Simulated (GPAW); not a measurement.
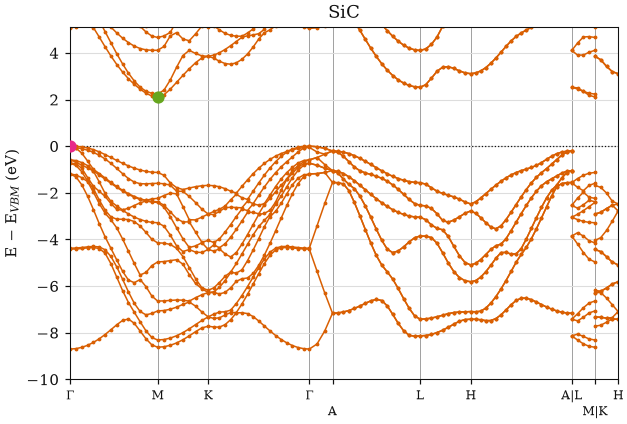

Band structure of SiC, space group P6_3mc, 8 atoms in the cell (a = 3.076 Å, c = 10.071 Å (hexagonal axes)). GPAW; SOGGA, PAW data sets generated in the run's folder for this functional, no spin polarisation, no spin-orbit coupling, 6×6×2 k mesh, 800 eV cutoff, Fermi-Dirac smearing of 0.05 eV. Energies are counted from the top of the valence band.

The material is gapped. The gap along this path is 2.11 eV and indirect, from the valence-band top at Γ to the conduction-band bottom at M; the smallest direct gap is 3.24 eV, at M. Two bands meet at the valence-band top at Γ: it is doubly degenerate (spin aside). The next level lies only 0.05 eV lower. The direct gaps are 4.09 eV at L, 5.59 eV at H and 3.24 eV at M.

The k mesh is coarse. LDA, GGA and most meta-GGA functionals understate gaps. The cell is a database's computed one.

Run time: the SOGGA band structure behind this (8 atoms in its input) needed 4.8 min on one thread of Intel Xeon Platinum 8488C (Sapphire Rapids). The host was shared with other jobs.
